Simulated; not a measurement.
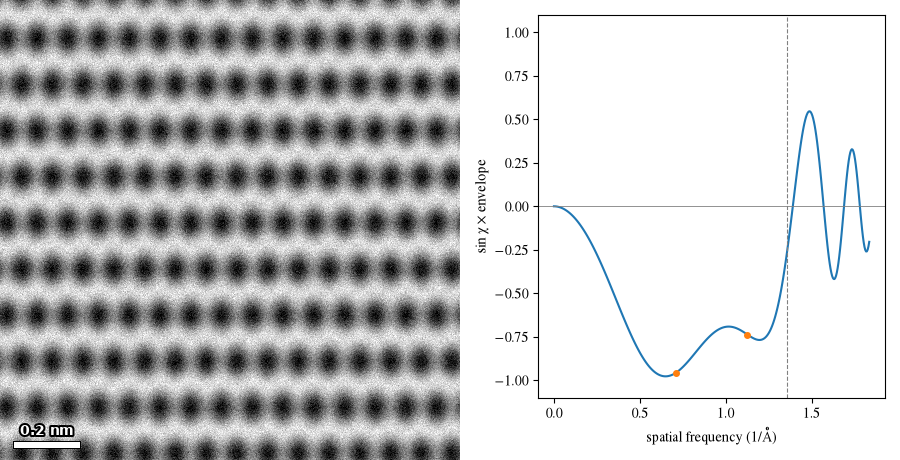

HRTEM-like image of Pt (Fm-3m, No. 225) along [221]. Simulated in the weak-phase-object approximation with neutral-atom potentials: 300 kV, Cs = 20 µm, defocus −75 Å (negative is underfocus), defocus spread 8 Å, aperture 1.36 1/Å. Shot noise was added. Model: the geometry relaxed with DFT PBE, scalar-relativistic, plane waves, PAW.

The plot gives the contrast transfer function, the aperture (dashed) and the crystal's spatial frequencies that carry visible contrast (dots).

What point resolution do these settings give, and which lattice spacings pass?

Answer. About 0.7 Å (0.66 |Cs|^(1/4) λ^(3/4) with λ = 0.0197 Å). The spacings that carry visible contrast are {220} at 1.40 Å, {420} at 0.89 Å.

Do the atom columns appear dark or bright, and why?

Answer. Dark. With positive Cs and underfocus sin χ is negative over the pass band, so the strongest columns (Pt) come out darker than the background.

Cost: the PBE cell relaxation behind this took 12 s on one thread (processor not recorded). The program was a development build.
